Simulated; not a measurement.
**C: a changed input and its effect**

System: C (4 atoms in the cell).
Method of run 1: DFT PBE+D3(BJ), scalar-relativistic, plane waves, PAW, no spin polarisation.

The structure derives from an entry of the Crystallography Open Database. Text and figures count atoms from 1; the logs count them from 0 in places.

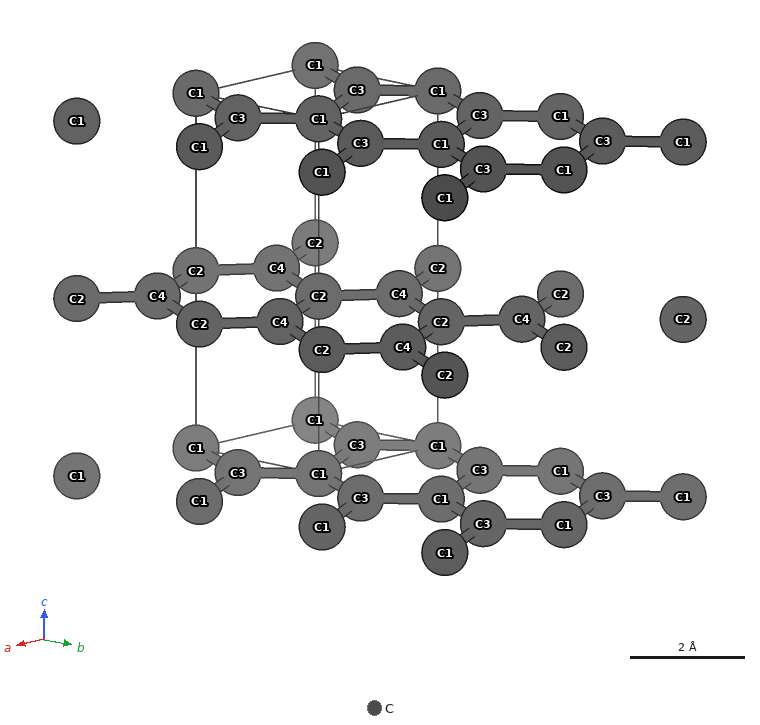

Figure 1. The input geometry (ball-and-stick view of the cell of the calculation, repeated 2 × 3 × 1, seen at an oblique angle; atoms are numbered from 1 in the order of the input). Near neighbours in the crystal (not all of them lie inside the picture): C has 3 C at 1.43 Å.

**Input file, run 1**
```yaml
crystal:
  lattice:
    - [2.4699988104, 0.0, 0.0]
    - [-1.2349994052, 2.1390817171, 0.0]
    - [0.0, 0.0, 6.79]
  atoms:
    - { symbol: C, position: [0.0, 0.0, 0.0] }
    - { symbol: C, position: [0.0, 0.0, 0.5] }
    - { symbol: C, position: [0.3333333333, 0.6666666667, 0.005] }
    - { symbol: C, position: [0.6666666667, 0.3333333333, 0.505] }
basis:
  ecutwfc: 420
kpoints:
  mp_grid: { grid: [12, 12, 4] }
hamiltonian:
  xc: pbe
  dispersion: d3bj
scf:
  occupations: { method: gaussian, width: 0.1 }
output:
  forces: true
  stress: true
  eigenvalues: true
```

Launched with:
```bash
dft run input.yaml --threads 1 --pin off --max-ram 2560MiB --backend cpu --events-out ev --progress --plain --runs-dir out
```

Hardware: 1 thread of AMD EPYC (Zen 3), 32 GiB of memory available, shared host.

**Output, shortened to warnings, some set-up lines, iterations and results (run 1)**
```
Basis set: ecut = 420 eV, 665 PW (Γ), exchange–correlation on 36×36×96 points (8 copies of the dense FFT grid, shifted against one another)
Symmetry: 12 space group operations
k-points: 57 of 576 (time reversal used)
Initial density: superposition of atomic densities (neutral atoms: chi_scale 0, normalization atom), corrected by the library's trained network
[...]
SCF iter   1: F=—  HF=-1004.313077 eV  |F-HF|=—  |Δ(HF+E_count)|=         —  Δρ=2.66e-3  dr2=2.21e-3  ethr=1.77e-3  ⟨swp⟩=5.3  Hψ=3695  notcnv=0
SCF iter   2: F=—  HF=-1004.313531 eV  |F-HF|=—  |Δ(HF+E_count)|=   4.54e-4  Δρ=1.61e-3  dr2=9.94e-4  ethr=1.38e-5  ⟨swp⟩=1.8  Hψ=1395  notcnv=0
SCF iter   3: F=—  HF=-1004.313450 eV  |F-HF|=—  |Δ(HF+E_count)|=   8.02e-5  Δρ=2.82e-4  dr2=1.10e-5  ethr=6.21e-6  ⟨swp⟩=2.1  Hψ=1136  notcnv=0
SCF iter   4: F=—  HF=-1004.313481 eV  |F-HF|=—  |Δ(HF+E_count)|=   3.02e-5  Δρ=3.84e-5  dr2=5.53e-7  ethr=6.88e-8  ⟨swp⟩=2.4  Hψ=1096  notcnv=0
SCF iter   5: F=-1004.313481 eV  HF=-1004.313481 eV  |F-HF|=8.96e-9  |Δ(HF+E_count)|=   9.59e-8  Δρ=1.13e-5  dr2=2.33e-8  ethr=3.46e-9  ⟨swp⟩=2.4  Hψ=1139  notcnv=0
SCF iter   6: F=-1004.313481 eV  HF=-1004.313481 eV  |F-HF|=3.34e-10  |Δ(HF+E_count)|=   2.73e-9  Δρ=2.03e-6  dr2=5.88e-10  ethr=1.46e-10  ⟨swp⟩=2.2  Hψ=2519  notcnv=0
SCF 1 converged in 6 iterations: F = -1004.313481 eV  dr2 = 5.88e-10
SCF converged after 6 iterations
Free energy (F): -1004.313481 eV
Harris-Foulkes:  -1004.313481 eV  (|F-HF|=3.34e-10)
Internal energy: -1004.311539 eV  (E = F + TS)
E sigma→0 (E₀):  -1004.312510 eV
Entropy (-TS):   -0.001942 eV (-0.485 meV/atom)
Fermi energy:    6.798086 eV
--- Per-component energies (eV) ---
  E_band       = -36.701100
  E_kinetic    = 362.960992
  E_local      = -621.308509  (includes V_loc(G=0)·N_el)
  E_nonlocal   = 109.039493
  E_hartree    = 188.632619
  E_xc         = -191.855039
  E_vxc        = -237.539899  (∫ρ·V_xc dr)
  E_paw        = -397.297951  (= ΣΔE_a)
  E_vpaw       = -27.118228  (= ΣTr[D̂ρ^β])
  E_aug_tail   = 0.000029  (compensation charges beyond the density's cutoff)
  E_ewald      = -453.866923
  E_disp       = -0.616250  (pairwise vdW)
  E_smearing   = -0.001942  (= −TS)
  E_closure    = 0.000000  (closes the sum)
  Σ components = -1004.313481   (vs F -1004.313481, Δ=0.00e0)
--- Forces (eV/Å), atoms counted from 1 ---
  atom   1  C      0.00000000    -0.00000000     0.56820151
  atom   2  C     -0.00000000     0.00000000     0.56820151
  atom   3  C      0.00000000     0.00000000    -0.56823296
  atom   4  C      0.00000000    -0.00000000    -0.56823296
  max |Σ_I F_I| component: 6.29e-5 eV/Å
--- Stress (GPa, compression-positive) ---
       -2.551908      -0.000000      -0.000000
        0.000000      -2.551908       0.000000
       -0.000000       0.000000      -0.455244
  P = ⅓ Tr σ = -1.8530 GPa (-18.530 kbar)
```

For run 2 the input was changed thus:
```diff
-    - [2.4699988104, 0.0, 0.0]
-    - [-1.2349994052, 2.1390817171, 0.0]
-    - [0.0, 0.0, 6.79]
+    - [2.4649796649, 0.0, 0.0]
+    - [-1.2324898325, 2.1347350096, 0.0]
+    - [0.0, 0.0, 6.7384325448]
-    - { symbol: C, position: [0.0, 0.0, 0.0] }
-    - { symbol: C, position: [0.0, 0.0, 0.5] }
-    - { symbol: C, position: [0.3333333333, 0.6666666667, 0.005] }
-    - { symbol: C, position: [0.6666666667, 0.3333333333, 0.505] }
+    - { symbol: C, position: [0.0, 0.0, 0.0025000174] }
+    - { symbol: C, position: [0.0, 0.0, 0.5025000174] }
+    - { symbol: C, position: [0.3333333333, 0.6666666667, 0.0024999826] }
+    - { symbol: C, position: [0.6666666667, 0.3333333333, 0.5024999826] }
-  mp_grid: { grid: [12, 12, 4] }
+  mp_grid: { grid: [15, 15, 5] }
```

How does run 2 compare with run 1?

With the same functional and potentials, run 2 lies 6.2 meV per atom lower (other lines of the input change too). The pressure goes from −1.85 to 0.00 GPa. The largest force goes from 0.568 to 0.000 eV/Å. The volume per atom goes from 8.97 to 8.86 Å³. The number of SCF iterations is the same. The irreducible k-points go from 57 to 81.

**Output, shortened to warnings, some set-up lines, iterations and results (run 2)**
```
Basis set: ecut = 420 eV, 665 PW (Γ), exchange–correlation on 36×36×96 points (8 copies of the dense FFT grid, shifted against one another)
Symmetry: 24 space group operations
k-points: 81 of 1125
Initial density: superposition of atomic densities (neutral atoms: chi_scale 0, normalization atom), corrected by the library's trained network
[...]
SCF iter   1: F=—  HF=-1004.337614 eV  |F-HF|=—  |Δ(HF+E_count)|=         —  Δρ=2.59e-3  dr2=1.99e-3  ethr=1.77e-3  ⟨swp⟩=5.5  Hψ=5286  notcnv=0
SCF iter   2: F=—  HF=-1004.338164 eV  |F-HF|=—  |Δ(HF+E_count)|=   5.50e-4  Δρ=1.57e-3  dr2=8.74e-4  ethr=1.24e-5  ⟨swp⟩=1.9  Hψ=2017  notcnv=0
SCF iter   3: F=—  HF=-1004.338149 eV  |F-HF|=—  |Δ(HF+E_count)|=   1.48e-5  Δρ=2.93e-4  dr2=1.24e-5  ethr=5.46e-6  ⟨swp⟩=2.1  Hψ=1626  notcnv=0
SCF iter   4: F=—  HF=-1004.338175 eV  |F-HF|=—  |Δ(HF+E_count)|=   2.56e-5  Δρ=6.11e-5  dr2=7.86e-7  ethr=7.76e-8  ⟨swp⟩=2.3  Hψ=1546  notcnv=0
SCF iter   5: F=-1004.338175 eV  HF=-1004.338175 eV  |F-HF|=7.15e-9  |Δ(HF+E_count)|=   4.47e-7  Δρ=1.25e-5  dr2=2.53e-8  ethr=4.91e-9  ⟨swp⟩=2.5  Hψ=1621  notcnv=0
SCF iter   6: F=-1004.338175 eV  HF=-1004.338175 eV  |F-HF|=2.39e-10  |Δ(HF+E_count)|=   2.17e-9  Δρ=1.93e-6  dr2=4.25e-10  ethr=1.58e-10  ⟨swp⟩=2.1  Hψ=3555  notcnv=0
SCF 1 converged in 6 iterations: F = -1004.338175 eV  dr2 = 4.25e-10
SCF converged after 6 iterations
Free energy (F): -1004.338175 eV
Harris-Foulkes:  -1004.338175 eV  (|F-HF|=2.39e-10)
Internal energy: -1004.337178 eV  (E = F + TS)
E sigma→0 (E₀):  -1004.337677 eV
Entropy (-TS):   -0.000998 eV (-0.249 meV/atom)
Fermi energy:    6.930327 eV
--- Per-component energies (eV) ---
  E_band       = -35.064597
  E_kinetic    = 363.778881
  E_local      = -615.436968  (includes V_loc(G=0)·N_el)
  E_nonlocal   = 109.223461
  E_hartree    = 186.209780
  E_xc         = -192.075617
  E_vxc        = -237.829421  (∫ρ·V_xc dr)
  E_paw        = -397.380859  (= ΣΔE_a)
  E_vpaw       = -27.219862  (= ΣTr[D̂ρ^β])
  E_aug_tail   = 0.000030  (compensation charges beyond the density's cutoff)
  E_ewald      = -458.033577
  E_disp       = -0.622309  (pairwise vdW)
  E_smearing   = -0.000998  (= −TS)
  E_closure    = 0.000000  (closes the sum)
  Σ components = -1004.338175   (vs F -1004.338175, Δ=0.00e0)
--- Forces (eV/Å), atoms counted from 1 ---
  atom   1  C      0.00000000    -0.00000000     0.00000000
  atom   2  C     -0.00000000     0.00000000     0.00000000
  atom   3  C      0.00000000     0.00000000     0.00000000
  atom   4  C     -0.00000000    -0.00000000     0.00000000
  max |Σ_I F_I| component: 1.85e-16 eV/Å
--- Stress (GPa, compression-positive) ---
        0.016695      -0.000000       0.000000
       -0.000000       0.016695       0.000000
        0.000000       0.000000      -0.036326
  P = ⅓ Tr σ = -0.0010 GPa (-0.010 kbar)
```

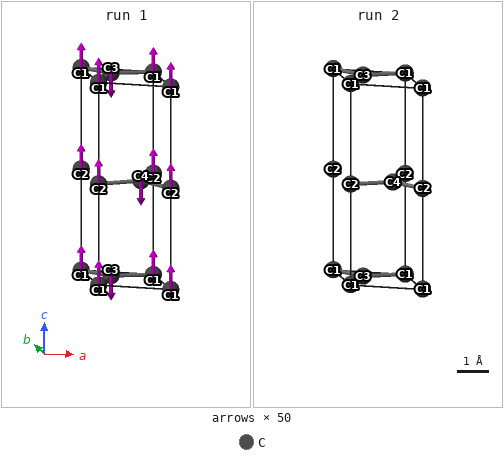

Figure 2. The two input geometries at one scale (ball-and-stick view of the cell of the calculation, seen slightly off an axis). The pink arrows on the first give the shifts of the atoms relative to the cell, with their mean removed, magnified 50 times. The largest moves relative to the cell, 0.017 Å, are those of C1, C2, C3 and C4. (The mean shift of all atoms is removed.) The volume changes by −1.2 %, with a = b 2.470 → 2.465 Å (−0.2 %), c 6.790 → 6.738 Å (−0.8 %).

**The two runs side by side**

```csv
quantity,run 1,run 2
outcome,converged,converged
free energy per atom (eV),−251.0784,−251.0845
"energy per atom, smearing taken to zero (eV)",−251.0781,−251.0844
gap on the mesh (eV),0.00,0.00
pressure (GPa),−1.85,0.00
volume per atom (Å³),8.97,8.86
largest force (eV/Å),0.568,0.000
SCF iterations,6,6
irreducible k-points,57,81
plane waves at Γ,665,665
wall time (shared host),1.7 s,1.7 s
```
